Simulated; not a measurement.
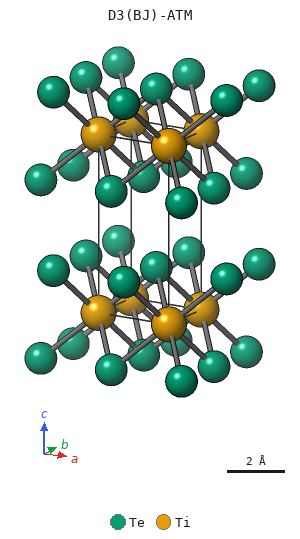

Solid TiTe2 (set up in P-3m1), relaxed (cell and atoms) with several dispersion corrections. The picture shows the result with D3(BJ)-ATM. A ball-and-stick model of the cell of the calculation, seen slightly off an axis.

Computed with an electronic-structure code: PBE, built-in PAW. Settings: plane-wave cutoff 420 eV; k-point mesh 8 × 8 × 4; occupations fermi-dirac; smearing width 0.05 eV; no spin polarisation; cell and atoms relaxed; force threshold 0.01 eV/Å.

```tsv
dispersion correction	volume (Å³/atom)	a (Å)	c (Å)
D3(BJ)-ATM	25.405	3.715	6.378
none	27.855	3.788	6.724
D4	25.713	3.728	6.408
D3(BJ)	?	?	?
```

**Estimate the missing row from the others, and compare with the calculation.**

With D3(BJ) the volume is the smallest of the series, below D3(BJ)-ATM (25.405). The calculation gives 25.165 Å³/atom (a = 3.705 Å, c = 6.350 Å). In order of volume: D3(BJ) < D3(BJ)-ATM < D4 < none; the spread is 10.7 %.

Whether another phase lies lower wasn't checked.

Limits of the set-up: without a dispersion correction the spacing of layers or molecules that only dispersion holds together is unreliable.

Cost: 4 timed runs behind this (inputs of 3 atoms) took 4.6 to 5.1 s of wall time each, on 2 threads of AMD EPYC 9R45 (Zen 5). For example: PBE+D3(BJ) cell relaxation, 4.6 s; PBE cell relaxation, 4.8 s; PBE+D4 cell relaxation, 5 s. This isn't a like-for-like benchmark. The hosts were shared, and the program was a development build.
